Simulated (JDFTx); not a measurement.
**Energy of Rh along an even scaling of the cell**

System: Rh (Fm-3m, 1 atom in the cell).
Method: Kohn-Sham DFT of a periodic cell, RPBE, PseudoDojo-SR-PBE-0.5-standard, no spin polarisation (JDFTx 1.7.0 (patched build)).

The 7 runs differ only in the geometry, by an even scaling of the cell at fixed fractional positions. The structure derives from an entry of the Crystallography Open Database.

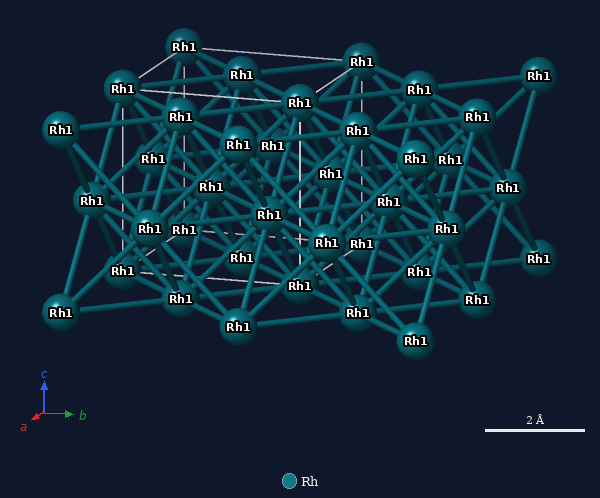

Figure 1. The structure of run 4 (ball-and-stick view of the cell 4 times as large as that of the calculation, set on its symmetry axes, repeated 2 × 2 × 1, seen slightly off an axis; atoms are numbered from 1 in the order of the input).

## Input file of run 4
```
include Rh.lattice
coords-type Lattice
include Rh.ionpos

ion-species pseudo/Rh.upf
elec-cutoff 44
elec-ex-corr gga-x-rpbe gga-c-pbe
kpoint-folding 12 12 12
elec-smearing Fermi 0.0018374661
elec-n-bands 14
electronic-SCF nIterations 100 energyDiffThreshold 1e-09
electronic-minimize nIterations 30 energyDiffThreshold 1e-7
forces-output-coords Cartesian

dump-name run.$VAR
dump End Ecomponents EigStats BandEigs Kpoints Forces Stress ElecDensity Dtot KEdensity
```

## File Rh.lattice of run 4
```
lattice \
    0.0000000000     3.5864167256     3.5864167256 \
    3.5864167256     0.0000000000     3.5864167256 \
    3.5864167256     3.5864167256     0.0000000000
```

## File Rh.ionpos of run 4
```
ion Rh     0.0000000000     0.0000000000     0.0000000000 1
```

Command:
```bash
jdftx -c 1 -i Rh.in -o Rh.out
```

Run 3 differs from it as follows:
```diff
-    0.0000000000     3.5864167256     3.5864167256 \
-    3.5864167256     0.0000000000     3.5864167256 \
-    3.5864167256     3.5864167256     0.0000000000
+    0.0000000000     3.5623460895     3.5623460895 \
+    3.5623460895     0.0000000000     3.5623460895 \
+    3.5623460895     3.5623460895     0.0000000000
```

## Results, with one run withheld

| run | volume per atom (Å³) | free energy per atom, from the lowest run given (meV) | pressure (GPa) |
| --- | --- | --- | --- |
| 1 | 12.851 | 138.27 | 33.86 |
| 2 | 13.125 | 87.30 | 25.79 |
| 3 | 13.398 | ? | ? |
| 4 | 13.671 | 23.05 | 12.17 |
| 5 | 13.945 | 6.97 | 6.52 |
| 6 | 14.218 | 0.00 | 1.50 |
| 7 | 14.492 | 1.07 | −2.94 |

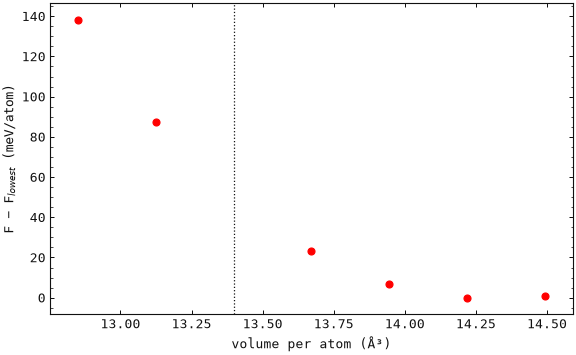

Figure 2. Free energy per atom of the runs given; the dotted line marks run 3.

What should run 3 give?

A cubic polynomial in V^(−2/3) (the Birch–Murnaghan form), fitted to the 6 runs given, misses them by at most 0.05 meV per atom. With x = V^(−2/3) − 0.17469 Å⁻², it reads F = 21.206 + 8649.5 x + 8.7571e+05 x² + 2.8934e+06 x³ (meV per atom). At run 3 it gives 49.43 meV per atom, and the run itself gives 49.34. The slope of the fit gives a pressure −dF/dV of 18.70 GPa there, and the run prints 18.53 GPa. The two needn't agree exactly: the fit is approximate, and the printed stress carries an error of its own. The fit has its minimum at 14.314 Å³ per atom, where V d²F/dV² gives 238 GPa: the bulk modulus at this level, since symmetry fixes the shape and the positions.

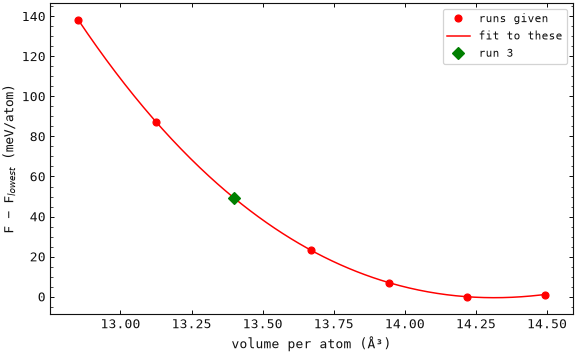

Figure 3. The fit and the withheld run.

## Some lines of the output (run 3)
```
[...]
unit cell volume = 90.4145
   and adds -0.135 GPa to the pressure: cores overlap, or the grid is coarse for them. See exc-core.
     Etot =     -110.8918578271038484
        F =     -110.8921551537012675
	HOMO-LUMO gap: +0.004232
	Optical gap  : +0.006890 at state 20 ( [ +0.000000 +0.166667 +0.333333 ] spin 0 )
```

Cost: 7 timed runs behind this (RPBE equation of state) took 18 to 20 s of wall time each (median 20 s), on one thread of Intel Xeon Platinum 8488C (Sapphire Rapids). The hosts were shared with other jobs.
